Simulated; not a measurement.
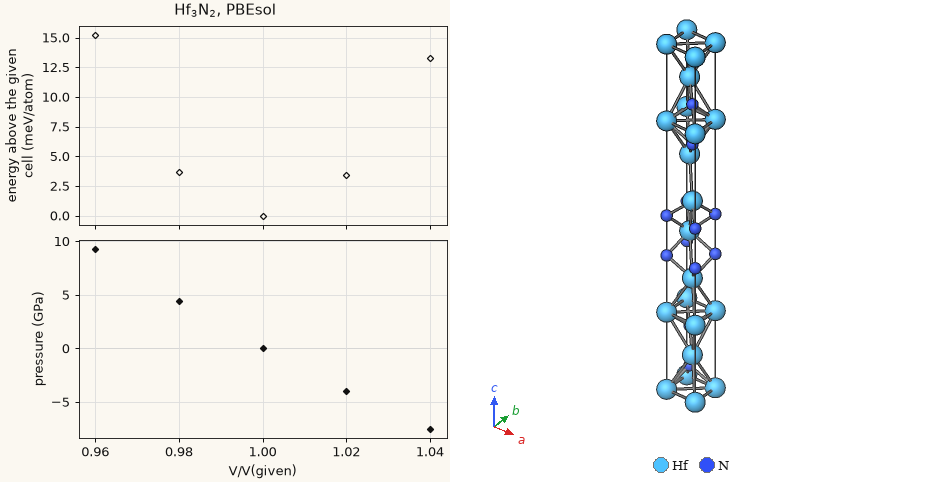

The picture above shows the energy above the given cell and pressure against V/V(given) for Hf₃N₂, space group R3m (No. 160). The conventional cell is drawn beside the plot.

Cell as given: a = 8.072 Å, b = 8.072 Å, c = 8.072 Å, α = 22.59°, β = 22.59°, γ = 22.59°; 5 atoms.

How it was computed, with an electronic-structure code: plane-wave density functional theory, PAW datasets, Gaussian smearing 0.05 eV: equation of state, the given zero-pressure cell scaled in volume with shape and atoms relaxed (as far as symmetry leaves them free). Level: PBEsol, no spin polarisation. The state reached is without moments.

exact exchange fraction 0; fraction rule fixed; exchange screening 0 1/Å; wave cutoff 420 eV; k mesh 8×8×8.

V(given) is 13.62 Å³/atom.

> At which V/V(given) is the energy above the given cell least?

The lowest computed point is at V/V(given) 1.00 (0.00 meV/atom), and no other minimum shows among the points.

> What does the pressure do across the range?

It falls from 9.31 GPa at V/V(given) 0.96 to −7.52 GPa at 1.04, and changes sign near 1.00.

Note: no spin-orbit coupling, which matters for these elements.

Run times: 5 of the runs behind this (PBEsol fixed-volume relaxation; inputs of 5 atoms) took 53 to 61 s of wall time each (median 56 s), on 4 threads of Arm Neoverse V1. Launch command: `dft run input.yaml --threads 4 --pin off --max-ram 8192MiB --backend cpu --events-out ev --progress --plain --runs-dir out`. The hosts were shared, so the times are rough. The program was a development build.
